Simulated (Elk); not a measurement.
Consider this structure.

```cif
data_structure
_symmetry_space_group_name_H-M 'P 1'
_symmetry_Int_Tables_number 1
_cell_length_a 4.7179
_cell_length_b 4.7179
_cell_length_c 4.7179
_cell_angle_alpha 90.000
_cell_angle_beta 90.000
_cell_angle_gamma 90.000
_cell_volume 105.01
loop_
_atom_site_label
_atom_site_type_symbol
_atom_site_fract_x
_atom_site_fract_y
_atom_site_fract_z
_atom_site_occupancy
Lu1 Lu 0.00000 0.00000 0.00000 1
N1 N 0.50000 0.00000 0.00000 1
Lu2 Lu 0.00000 0.50000 0.50000 1
N2 N 0.50000 0.50000 0.50000 1
Lu3 Lu 0.50000 0.00000 0.50000 1
N3 N 0.00000 0.00000 0.50000 1
Lu4 Lu 0.50000 0.50000 0.00000 1
N4 N 0.00000 0.50000 0.00000 1
```

Summarise the structure in words.

Answer. The solid is LuN. Its lattice is face-centred cubic, its space group Fm-3m (No. 225). Its structure type: rock salt (NaCl type). Counting shared atoms by their share gives 4 Lu, 4 N, or 8 atoms. About every Lu there are six N in an octahedral arrangement at 2.36 Å. Each N atom is coordinated by six Lu in an octahedral arrangement at 2.36 Å. The bonds build a three-dimensional framework.

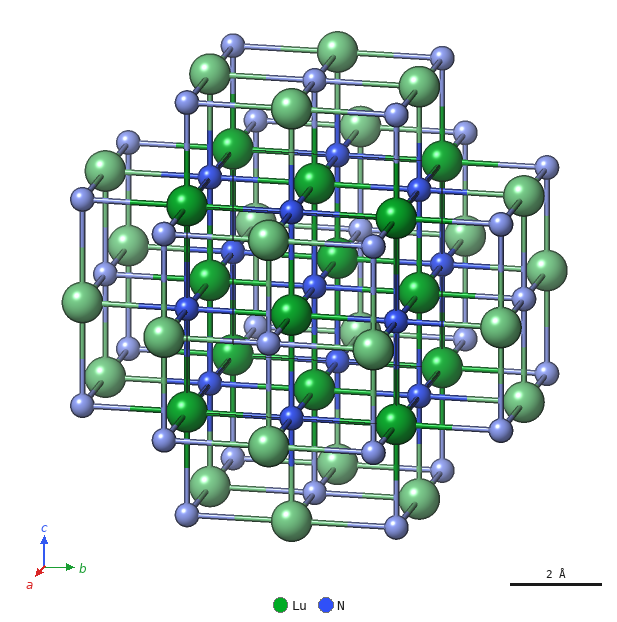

Ball-and-stick drawing of the structure, looking slightly off an axis. The parallelepiped is the conventional unit cell. Bonds that leave the box are completed with the atoms at their other ends, in fainter colours.

The starting point was a structure as deposited in the Crystallography Open Database. The cell was then strained or its atoms displaced on purpose. Elk was used for an electronic-structure calculation on it.

The Elk run behind this (2 atoms in its input) needed 48 s of wall time on one thread of Arm Neoverse N1. Command: `OMP_NUM_THREADS=1 elk`. The host was shared, so the time is rough.
